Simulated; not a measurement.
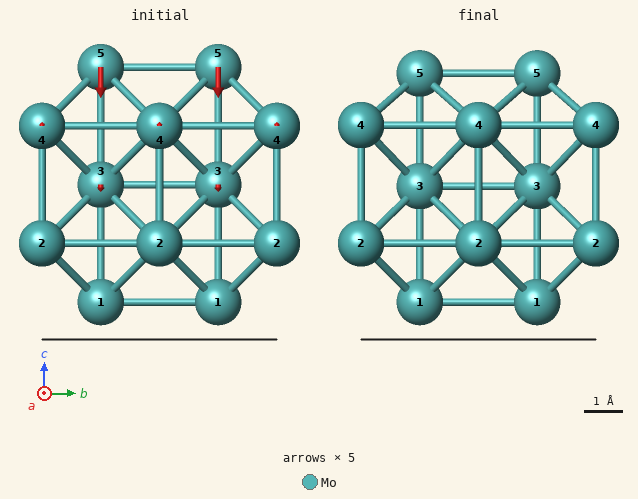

The structure of a slab of composition Mo (cut from the Im-3m phase) before (left) and after (right) a constrained relaxation, at one scale. The red arrows give the displacements, 5 times their true length.

Style: ball-and-stick. Shown: the 3 × 2 repeat of the cell, outlined in the plane, without the vacuum, along the a axis.

Case: clean slab, lower half held. The slab is the (1 0 0) face of Mo. 2 atoms are held fixed.

Theory: DFT PBEsol, scalar-relativistic, plane waves, PAW. Settings: plane-wave cutoff 420 eV; k-point mesh 9 × 9 × 1; occupations gaussian; smearing width 0.1 eV; no spin polarisation; dipole correction; atoms relaxed in a fixed cell; force threshold 0.03 eV/Å; at most 70 steps.

Question: What changed between the two?

Answer: The energy falls by 0.149 eV per cell of the calculation in 4 geometry steps. Largest force component left free by the constraints: 1.4 eV/Å at the start, 0.0035 eV/Å at the end. The largest move is that of Mo5, 0.17 Å along the normal (−c). The cell doesn't change. Near-neighbour distances that change, for instance: Mo3–Mo5 3.129 → 3.004 Å, Mo4–Mo5 2.710 → 2.607 Å, Mo1–Mo3 3.129 → 3.090 Å, Mo3–Mo4 2.710 → 2.745 Å.

A run of the PBEsol relaxation behind this (5 atoms in its input) took 73 s of wall time on one thread of Arm Neoverse V2, with a peak memory of 0.4 GiB. Command: `dft run input.yaml --threads 1 --pin off --max-ram 2560MiB --backend cpu --events-out ev --progress --plain --runs-dir out`. The host was shared, and the program was a development build.
